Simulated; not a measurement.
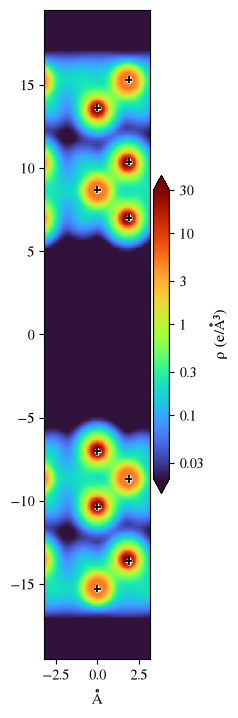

The valence electron density on a plane through atoms (crosses mark nuclei in the plane).

Method: DFT PBE, scalar-relativistic, plane waves, PAW.

Candidates:
A. Si, a = 5.47 Å, b = 5.47 Å, c = 5.47 Å, α = 90.00°, β = 90.00°, γ = 90.00°. Space group Fd-3m; a cell that goes back to a database of computed crystals (as listed there, or changed since), not necessarily the ambient phase.
B. W₂Se₃ (slab), a = 3.27 Å, b = 3.27 Å, c = 45.59 Å, α = 90.00°, β = 90.00°, γ = 120.00°. Not relaxed (largest force 0.5 eV/Å).
C. SiC (slab), a = 3.10 Å, b = 3.10 Å, c = 29.07 Å, α = 90.00°, β = 90.00°, γ = 90.00°. Not relaxed (largest force 0.7 eV/Å).

Which system is this?

Answer. Candidate B: W₂Se₃ on the (110) plane of the calculation cell, a cut from vacuum to vacuum, which holds W and Se. W–Se (2.52 Å): ρ is about 0.56 e/Å³ halfway.

Timing: 3 timed runs behind this (inputs of 2 to 10 atoms) took 2.1 to 60 s of wall time each, on 1 to 4 threads of various Arm Neoverse processors. The hosts were shared, and the program was a development build.
